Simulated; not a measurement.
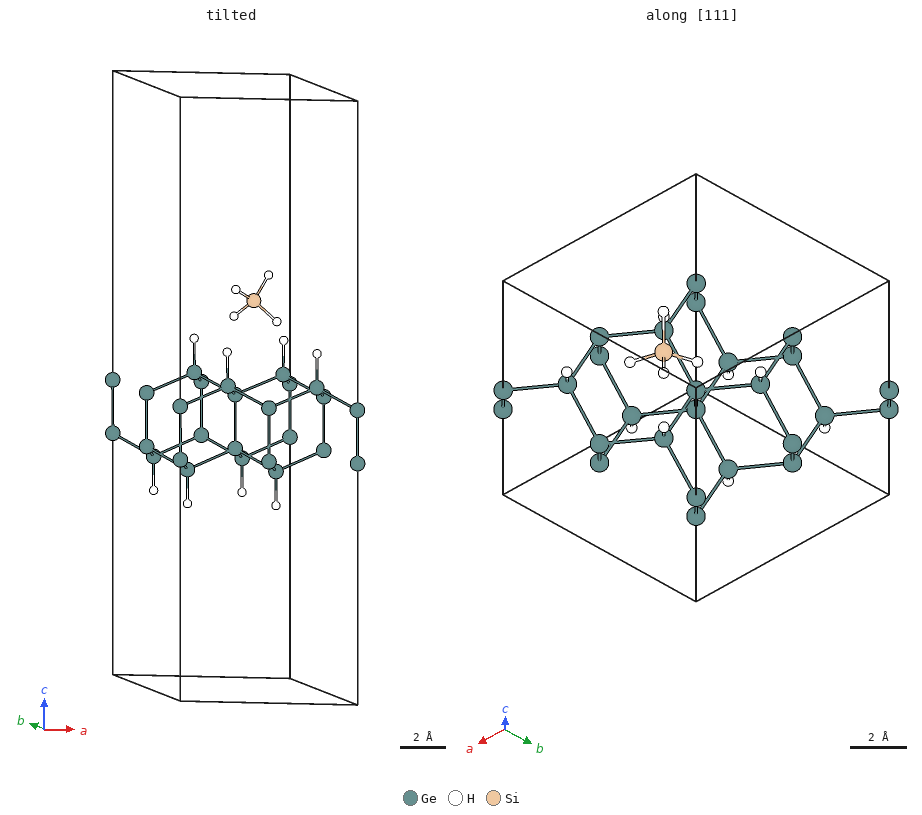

Structure drawing (ball-and-stick), viewed slightly off an axis and along [111]. One simulation cell is framed, with atoms on its boundary repeated. Cell: a = 8.060 Å, b = 8.060 Å, c = 27.582 Å, α = 90.00°, β = 90.00°, γ = 120.00°.

Describe the arrangement of the atoms.

- It has the composition SiGe₁₆H₁₂.
- Content of the cell: 1 Si, 16 Ge, 12 H (Z = 1).
- Si sits among four H in a tetrahedral arrangement at about 1.5 Å.

The model was built from a structure based on an entry of the Crystallography Open Database, from which, or from its relaxed cell, a slab was cut and an adsorbate added. The atoms were relaxed in a fixed cell with the program, DFT PBE+D3(BJ), scalar-relativistic, plane waves, PAW, but for eight held in place.

Cost: the PBE+D3(BJ) relaxation behind this (29 atoms in its input) took 18 min (wall time) on 4 threads of Arm Neoverse V1, with a peak memory of 4.5 GiB. The host was shared with other jobs. The program was a development build.
